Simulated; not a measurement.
System: Ga₂Cu, space group P4/mmm (No. 123).

Structure:
```xyz
3
Lattice="2.8300 0.0000 0.0000 0.0000 2.8300 0.0000 0.0000 0.0000 5.8390" Properties=species:S:1:pos:R:3 pbc="T T T"
Ga    1.4150    1.4150    1.7225
Ga    1.4150    1.4150    4.1165
Cu    0.0000    0.0000    0.0000
```

Calculation: periodic Kohn-Sham DFT of a crystal at fixed atoms, scaled to the stated factor times the given cell; pressure positive in compression. Level: PBEsol.

- method: all-electron PAW
- relativity: scalar
- k mesh: 14×14×7
- occupations: Fermi–Dirac
- smearing width: 0.08 eV
- nucleus: Gaussian

V(given) is 15.59 Å³/atom.

Predict the pressure and largest field gradient Vzz against V/V(given). The V/V(given) takes the values 0.94, 0.98, 1.01, 1.04.

The pressure falls from 2.155 GPa at V/V(given) 0.94 to −6.410 GPa at 1.04, and changes sign near 0.96. The largest field gradient Vzz rises from −6.145 1e21 V/m² at V/V(given) 0.94 to −5.615 1e21 V/m² at 1.04.

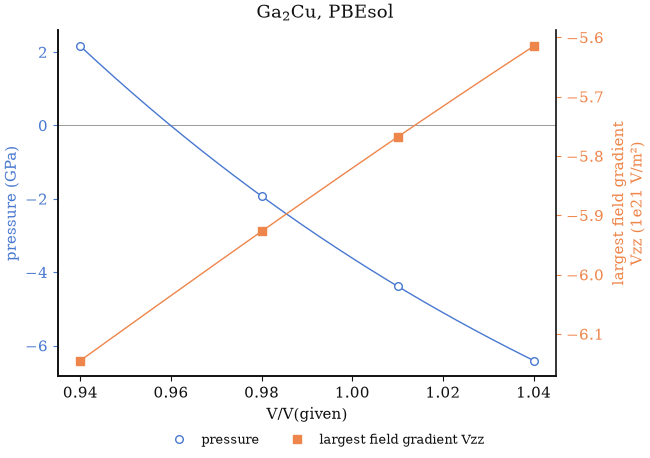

Caveats: no gap: field gradients move with the k mesh; shape and atomic fractions are frozen while scaling, which makes layered, chain and framework solids too stiff.

Time and hardware: 4 timed runs behind this (inputs of 3 atoms) took 37 to 42 s of wall time each, on one thread of Arm Neoverse V1. Launch command: `dft run input.yaml --threads 1 --pin off --max-ram 4096MiB --backend cpu --events-out ev --progress --plain --runs-dir out`. The hosts were shared with other jobs. The program was a development build.
